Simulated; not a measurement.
A periodic structure is given below.

```
Al O
1.0
     8.74129    0.00000    0.00000
     0.00000    5.70513    0.00000
    -2.10243    0.00000    4.63621
Al O
8 12
Direct
  0.16516 0.09084 0.07968
  0.83484 0.90916 0.92032
  0.16516 0.90916 0.57968
  0.83484 0.09084 0.42032
  0.66516 0.59084 0.07968
  0.33484 0.40916 0.92032
  0.66516 0.40916 0.57968
  0.33484 0.59084 0.42032
  0.28594 0.10937 0.84926
  0.50000 0.45866 0.75000
  0.71406 0.10937 0.65074
  0.71406 0.89063 0.15074
  0.50000 0.54134 0.25000
  0.28594 0.89063 0.34926
  0.78594 0.60937 0.84926
  0.00000 0.95866 0.75000
  0.21406 0.60937 0.65074
  0.21406 0.39063 0.15074
  0.00000 0.04134 0.25000
  0.78594 0.39063 0.34926
```

> Summarise the structure in words.

The stoichiometry is Al$_{2}$O$_{3}$. The lattice is base-centred monoclinic and the space group C2/c (No. 15). The cell has 20 atoms, namely 8 Al, 12 O. The polyhedra are AlO5 trigonal bipyramids; they share corners and edges. Around each Al lie five O in a distorted trigonal bipyramidal arrangement at 1.76 to 1.99 Å. O takes two kinds of site: 8f with three Al at 1.76 to 1.88 Å; 4e with four Al at 1.86 to 1.99 Å. The bonds build a three-dimensional framework.

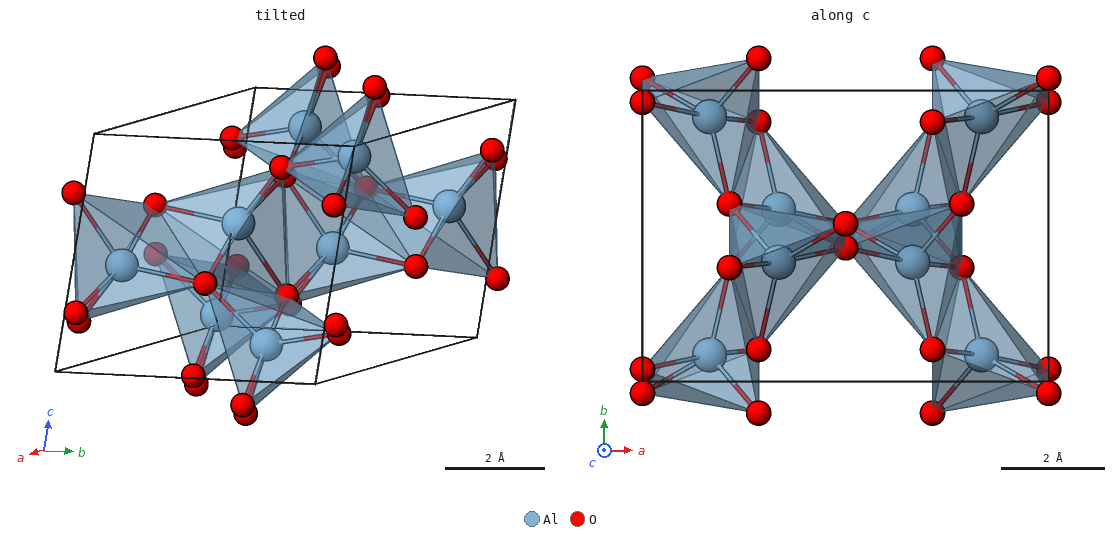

The crystal in a polyhedral representation, seen slightly off an axis and along the c axis. The parallelepiped is the conventional unit cell. A few atoms beyond the faces are included.

It goes back to a structure listed in the Materials Project. Earlier steps of the study, as a rule a relaxation of our own, may have changed the cell and positions, so they can lie some per cent off the listed ones. The program was used for an electronic-structure calculation on it.

The r2SCAN single point behind this (10 atoms in its input) took 20 s on 2 threads of Intel Xeon Platinum 8488C (Sapphire Rapids), with a peak memory of 0.79 GiB. Command: `dft run input.yaml --threads 2 --pin off --max-ram 5120MiB --backend cpu --events-out ev --progress --plain --runs-dir out`. The host was shared, so the time is rough. The program was a development build.
